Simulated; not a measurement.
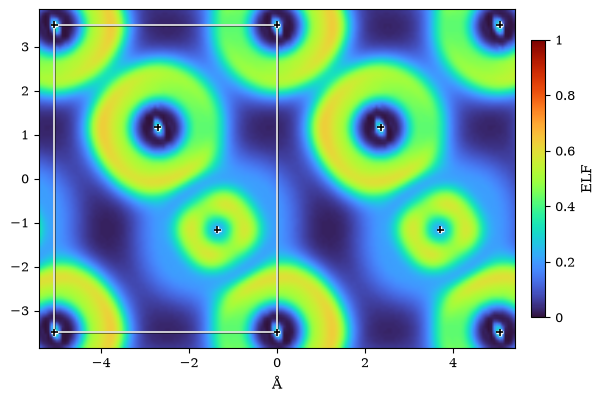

The ELF on a plane through atoms (crosses mark nuclei in the plane).

The calculation used an electronic-structure code, DFT PBEsol, scalar-relativistic, plane waves, PAW.

Candidates:
A. Te2Pd, a = 4.04 Å, b = 4.04 Å, c = 5.07 Å, α = 90.00°, β = 90.00°, γ = 120.00°. Space group P-3m1.
B. KTaO3, a = 4.00 Å, b = 4.00 Å, c = 4.00 Å, α = 90.00°, β = 90.00°, γ = 90.00°. Space group Pm-3m; a cell that goes back to a database of computed crystals (as listed there, or changed since), not necessarily the ambient phase; computed pressure about −2 GPa in this cell.
C. InP, a = 4.15 Å, b = 4.15 Å, c = 6.81 Å, α = 90.00°, β = 90.00°, γ = 120.00°. Space group P6₃mc; a cell that goes back to a database of computed crystals (as listed there, or changed since), not necessarily the ambient phase.

Q: Which system is this?

A: Candidate A: Te2Pd on the (110) plane of the conventional cell, which holds Te and Pd. Te–Pd (2.70 Å): the ELF is about 0.45 at the midpoint and 0.25 at its lowest between the atoms (no localised pair shows between them).

Cost: 3 timed runs behind this (inputs of 3 to 5 atoms) needed 16 to 73 s of wall time each, on one thread of AMD EPYC 7R43 (Zen 3), where recorded. Among them: PBEsol single point (3 atoms), 31 s; PBEsol cell relaxation (4 atoms), 73 s. The times give a sense of scale, and aren't a controlled comparison. Some hosts were shared, and the program was a development build.
